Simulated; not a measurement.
Consider Zr$_{2}$Fe.

```
Zr Fe
1.0
     6.01525    0.00000    0.00000
     0.00000    6.01525    0.00000
     0.00000    0.00000    5.42188
Zr Fe
8 4
Direct
  0.17509 0.67509 0.00000
  0.67509 0.17509 0.50000
  0.32491 0.17509 0.00000
  0.82491 0.67509 0.50000
  0.82491 0.32491 0.00000
  0.32491 0.82491 0.50000
  0.17509 0.32491 0.50000
  0.67509 0.82491 0.00000
  0.00000 0.00000 0.25000
  0.50000 0.50000 0.75000
  0.00000 0.00000 0.75000
  0.50000 0.50000 0.25000
```

Space group I4/mcm; changed on purpose from its base cell (volume × 0.91, shape and atoms relaxed); computed pressure about 15 GPa in this cell; computed without spin polarisation.

Computed with DFT PBEsol, scalar-relativistic, plane waves, PAW.

> Predict the valence pseudo-density and electron localisation function between the atoms.

Fe–Fe (2.71 Å): ρ at the midpoint is about 0.33 e/Å³; the ELF is about 0.45 at the midpoint.

> Does the calculation make it a metal, or give it a gap?

It has no gap at the Fermi level in this calculation.

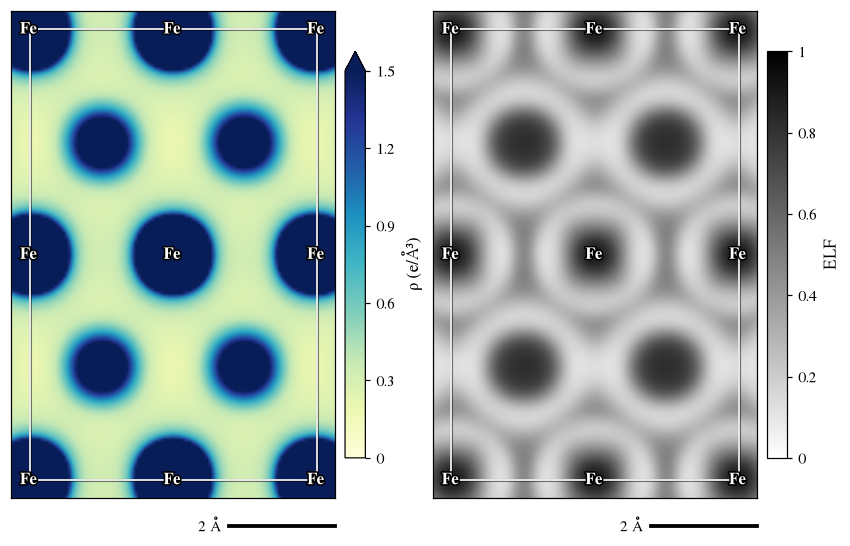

Computed valence pseudo-density and electron localisation function on the (11̄0) plane of the conventional cell, in this order. Atoms just off the plane (Zr, 0.6 Å away) can leave unmarked features too.

The PBEsol fixed-volume relaxation behind this (6 atoms in its input) needed 1.7 min of wall time on one thread of Arm Neoverse V2, with a peak memory of 0.52 GiB. The command was `dft run input.yaml --threads 1 --pin off --max-ram 2560MiB --backend cpu --events-out ev --progress --plain --runs-dir out`. The host was shared with other jobs. The program was a development build.
